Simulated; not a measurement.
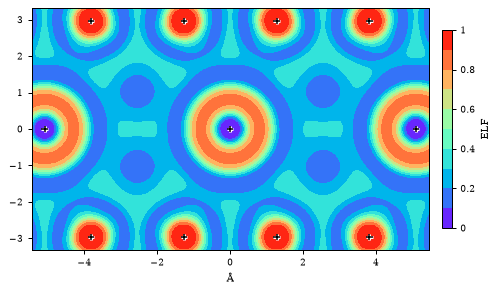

The electron localisation function on a plane through atoms (crosses mark nuclei in the plane).

These are results of an electronic-structure code, DFT, PAW plane waves, r2SCAN, not measurements.

Candidates:
A. LaCo₅, a = 5.09 Å, b = 5.09 Å, c = 3.96 Å, α = 90.00°, β = 90.00°, γ = 120.00°. Space group P6/mmm; computed pressure about −12 GPa in this cell; computed without spin polarisation.
B. TaSiRh, a = 6.47 Å, b = 3.80 Å, c = 7.39 Å, α = 90.00°, β = 90.00°, γ = 90.00°. Space group Pnma; built by placing these elements on a known structure type; not relaxed (largest force 0.3 eV/Å); computed pressure about −10 GPa in this cell; computed without spin polarisation.

> Which candidate gave the map?

Candidate A: LaCo₅ on the (101̄) plane of the conventional cell, which holds La and Co. Co–Co (2.55 Å): the ELF is about 0.30 at the midpoint. La–Co (3.23 Å): the ELF is about 0.10 at the midpoint (no localised pair shows between them).

Time and hardware: of two timed runs behind this (inputs of 6 to 12 atoms), the shorter took 83 s of wall time and the longer 5.9 min, on one thread of Intel Xeon Platinum 8375C (Ice Lake), where recorded. Some hosts were shared with other jobs. The program was a development build.
